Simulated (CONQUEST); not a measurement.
## Run report: ZrO2, single-point calculation at one volume of an equation of state

The run: single-point calculation at one volume of an equation of state of ZrO2 (P4₂/nmc, 6 atoms in the cell). Method and program: Kohn-Sham DFT of a periodic cell, PBE, PseudoDojo NC PBE, no spin polarisation (CONQUEST 1.3).

The structure derives from an entry of the Crystallography Open Database. It belongs to a series of runs on one base structure; here: volume scaled by 0.96.

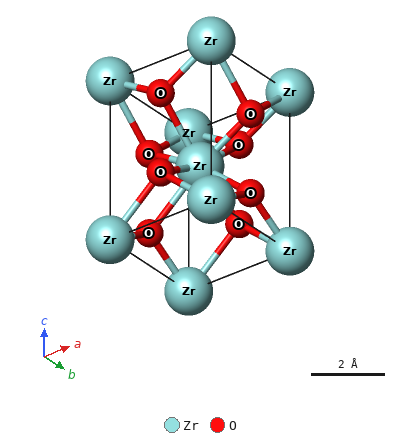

The structure as given in the input (ball-and-stick view of the cell of the calculation, seen at an oblique angle). Near neighbours in the crystal (not all of them lie inside the picture): Zr has 8 O at 2.05 to 2.33 Å; O has 4 Zr at 2.05 to 2.33 Å.

**Summary**

- outcome: converged
- space group (tolerance 0.01 Å): P4₂/nmc (137)
- electrons treated: 48
- free energy: −4563.9757 eV
- Fermi energy: −5.332 eV
- gap on the k-point mesh: 3.93 eV
- pressure: 18.99 GPa
- largest force (length of the vector): 0.397 eV/Å
- hardware: 1 thread of Intel Xeon (Sapphire Rapids), 16 GiB of memory available, shared host
- wall time: 80 s
- peak memory: 0.89 GiB

Points of doubt noted for this run: small atomic basis. The cell is under a pressure of 19.0 GPa at this level, so it is not at its volume of zero pressure.

**Input file**
```
IO.Title ZrO2
IO.Coordinates coords.dat
IO.FractionalAtomicCoords T
IO.Iprint 2
IO.Iprint_init 1
General.NumberOfSpecies 2
General.PseudopotentialType hamann
AtomMove.TypeOfRun static
AtomMove.FullStress T
Grid.PointsAlongX 40
Grid.PointsAlongY 40
Grid.PointsAlongZ 60
DM.SolutionMethod diagon
Diag.MPMesh T
Diag.GammaCentred T
Diag.MPMeshX 7
Diag.MPMeshY 7
Diag.MPMeshZ 5
Diag.kT 0.00183747
minE.SCTolerance 1e-6
SC.MaxIters 100
IO.AtomChargeOutput T
%block ChemicalSpeciesLabel
1 91.220 Zr
2 16.000 O
%endblock
```

Launch command:
```bash
OMP_NUM_THREADS=1 Conquest
```

**Log**
```
Simulation cell dimensions:     6.7038 a0 x     6.7038 a0 x     9.6509 a0

      Atomic coordinates (a0)
         Atom         X         Y         Z  Species
            1    3.3519    3.3519    4.8254        1
            2    0.0000    0.0000    0.0000        1
            3    0.0000    3.3519    1.9591        2
            4    0.0000    3.3519    6.7846        2
            5    3.3519    0.0000    2.8663        2
            6    3.3519    0.0000    7.6918        2

         Monkhorst-Pack mesh:   7 x   7 x   5 gamma-centred
        This calculation includes non-local pseudopotentials,
         with a maximum core radius of      8.21534024

    Job title: ZrO2
    Job to be run: static calculation

    Ground state search:
      Support functions represented with PAO basis
      1:1 PAO to SF mapping
      Non-spin-polarised electrons
      Solving for the K matrix using diagonalisation
      Using Fermi-Dirac smearing

    Integration grid size:     40 x   40 x   60

    Integration grid spacing:  0.168 a0 x 0.168 a0 x 0.161 a0

    Number of species:  2
    --------------------------------------------------------
    |   #  mass (au)  Charge (e)  SF Rad (a0)  NSF  Label  |
    --------------------------------------------------------
    |   1     91.220      12.000        8.547   16  Zr     |
    |   2     16.000       6.000        5.195    8  O      |
    --------------------------------------------------------
          SCF tolerance:                 0.00000100
          SCF iterations:               100

    The functional used will be GGA PBE96

           radial cut-off to be used is taken to be max PAO cut-off radius for this species:    8.215340

           greatest ang. mom. for making density from PAOs:  2

           radial cut-off to be used is taken to be max PAO cut-off radius for this species:    4.914330

           greatest ang. mom. for making density from PAOs:  1
    Minimum blocs/proc is     1500. Maximum blocs/proc is     1500
    set_atom_dens: In set_atomic_density, electrons :      48.000000000000
 matrix_size & matrix_size_padH =           64          64

    Screened ion int: energy:    -124.471970421140 Ha

    new_SC_potl: Starting.  Tolerance:  0.10000E-05

    PulayMixSC: Starting Pulay mixing, A_up =  0.500 A_dn =  0.500
    PulayMixSC: Spin non-polarised calculation.
          Harris-Foulkes Energy            :      -167.997354934132943 Ha
          (TS=0 as O(N) or entropic contribution is negligible)
          DFT Total Energy                 :      -167.220600515988394 Ha
          Total number of electrons        :        48.000000000002110
    PulayMixSC: Pulay iteration     1 residual:              0.88600E-02
          Harris-Foulkes Energy            :      -167.795827169489684 Ha
          (TS=0 as O(N) or entropic contribution is negligible)
          DFT Total Energy                 :      -167.531927732360771 Ha
          Total number of electrons        :        48.000014093725341
    PulayMixSC: Pulay iteration     2 residual:              0.62101E-02
          Harris-Foulkes Energy            :      -167.723525474439782 Ha
          (TS=0 as O(N) or entropic contribution is negligible)
          DFT Total Energy                 :      -167.722237891997452 Ha
          Total number of electrons        :        48.000021303013462
    PulayMixSC: Pulay iteration     3 residual:              0.98808E-03
          Harris-Foulkes Energy            :      -167.726188713358397 Ha
          (TS=0 as O(N) or entropic contribution is negligible)
          DFT Total Energy                 :      -167.715754322784107 Ha
          Total number of electrons        :        48.000037239621605
    PulayMixSC: Pulay iteration     4 residual:              0.96236E-03
          Harris-Foulkes Energy            :      -167.723108848200894 Ha
          (TS=0 as O(N) or entropic contribution is negligible)
          DFT Total Energy                 :      -167.722839846796887 Ha
          Total number of electrons        :        48.000035155927932
    PulayMixSC: Pulay iteration     5 residual:              0.14229E-03
          Harris-Foulkes Energy            :      -167.723012788368067 Ha
          (TS=0 as O(N) or entropic contribution is negligible)
          DFT Total Energy                 :      -167.723012437290635 Ha
          Total number of electrons        :        48.000034646874326
    PulayMixSC: Pulay iteration     6 residual:              0.59302E-05
          Harris-Foulkes Energy            :      -167.723012668578946 Ha
          (TS=0 as O(N) or entropic contribution is negligible)
          DFT Total Energy                 :      -167.723012671209517 Ha
          Total number of electrons        :        48.000034631027582
    PulayMixSC: Pulay iteration     7 residual:              0.87934E-06
    PulayMixSC: Reached SCF tolerance of  0.87934E-06 after      7 iterations
      | Number of electrons      =        48.000035
      |* band energy as 2Tr[K.H] =       -40.547302383952399 Ha
      |  screened ion-ion energy =      -124.471970421140256 Ha
      |  Ha correction           =        -1.318742733537823 Ha
      |  XC correction           =        -1.385001526075343 Ha
      |* Harris-Foulkes energy   =      -167.723012668578946 Ha
      |* DFT total energy        =      -167.723012671209517 Ha
      |  estimated accuracy      =         0.000000002630571 Ha

    force: Forces on atoms (Ha/a0)
    force:  Atom   X              Y              Z
    force:     1   0.0000000000   0.0000000000  -0.0000000000
    force:     2   0.0000000000  -0.0000000000   0.0000000000
    force:     3   0.0000000000   0.0000000000   0.0077295603
    force:     4   0.0000000000   0.0000000000   0.0077295603
    force:     5   0.0000000000  -0.0000000000  -0.0077295603
    force:     6   0.0000000000   0.0000000000  -0.0077295603

    force: Maximum force :        0.00772956(Ha/a0) on atom         3 in z direction
    force: Force Residual:        0.00631116 Ha/a0
    force: Total stress:        -19.49350204     0.00000000     0.00000000 GPa
                             0.00000000   -19.49350204     0.00000000
                             0.00000000     0.00000000   -17.99326787
    force: Average pressure:     18.99342399 GPa

    force: Finished force
    get_E_and_F: Change in energy during last step of electronic optimisation:  0.11979E-06

    BIBLIOGRAPHY: Please consider citing the following references in the conquest.bib file

    CONQUEST:         Bowler2002pt, Miyazaki2004, Nakata2020
    Basis:            Bowler2019
    DM:               Bowler:2006xr
    Pseudopotentials: Hamann2013, Bowler2019
    XC functional:    Perdew1996
```

**File coords.dat**
```
    6.7037998294     0.0000000000     0.0000000000
    0.0000000000     6.7037998294     0.0000000000
    0.0000000000     0.0000000000     9.6508917207
6
  0.5000000000   0.5000000000   0.5000000000 1 T T T
  0.0000000000   0.0000000000   0.0000000000 1 T T T
  0.0000000000   0.5000000000   0.2030000000 2 T T T
  0.0000000000   0.5000000000   0.7030000000 2 T T T
  0.5000000000   0.0000000000   0.2970000000 2 T T T
  0.5000000000   0.0000000000   0.7970000000 2 T T T
```

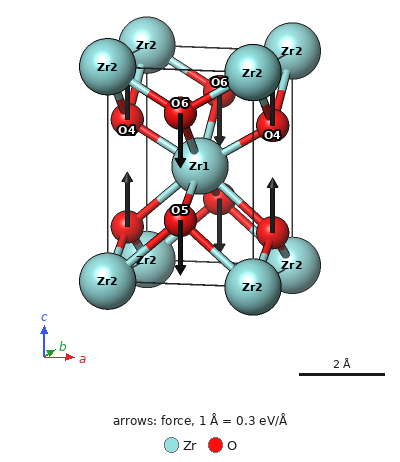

Forces on the atoms as black arrows (ball-and-stick view of the cell of the calculation, seen slightly off an axis; atoms are numbered from 1 in the order of the input). The largest act on all 4 O atoms (0.40 eV/Å). The geometry is not a stationary point of this energy.

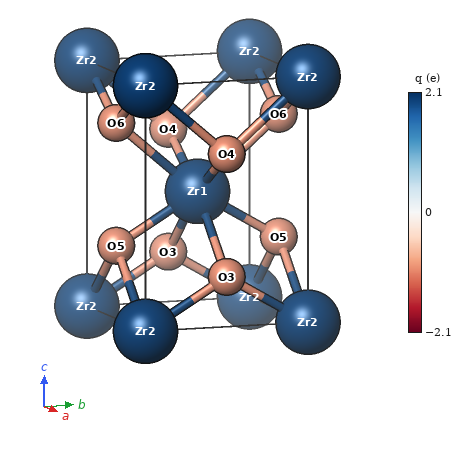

Mulliken charges, as the colour of each atom (ball-and-stick view of the cell of the calculation, seen slightly off an axis; atoms are numbered from 1 in the order of the input). By element: Zr +1.98 and O −0.99 e.
